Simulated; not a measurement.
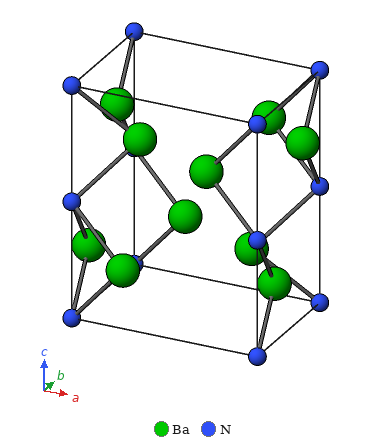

The figure gives a ball-and-stick picture of the atoms, viewed slightly off an axis. The frame is the conventional unit cell; atoms at its boundary are shown with their periodic copies.

Lattice: a = 7.543 Å, b = 7.543 Å, c = 6.960 Å, α = 90.00°, β = 90.00°, γ = 120.00°.

The composition is Ba3N.

Q: What space-group symmetry does the structure have?

A: P6_3/mcm (No. 193), with Ba on 6g and N on 2b.

Q: Describe the environment of the Ba atoms.

A: Two N in a bent arrangement at about 2.7 Å.

Q: Describe the bonded network.

A: The bonds build Ba3N chains along [001].

The initial geometry was a structure listed in the Materials Project. Relaxation method: DFT PBE+D3(BJ), scalar-relativistic, plane waves, PAW.

Time and hardware: the PBE+D3(BJ) cell relaxation behind this (8 atoms in its input) took 3.4 min of wall time on one thread of Arm Neoverse V1, with a peak memory of 0.73 GiB. The host was shared, so the time is rough. The program was a development build.
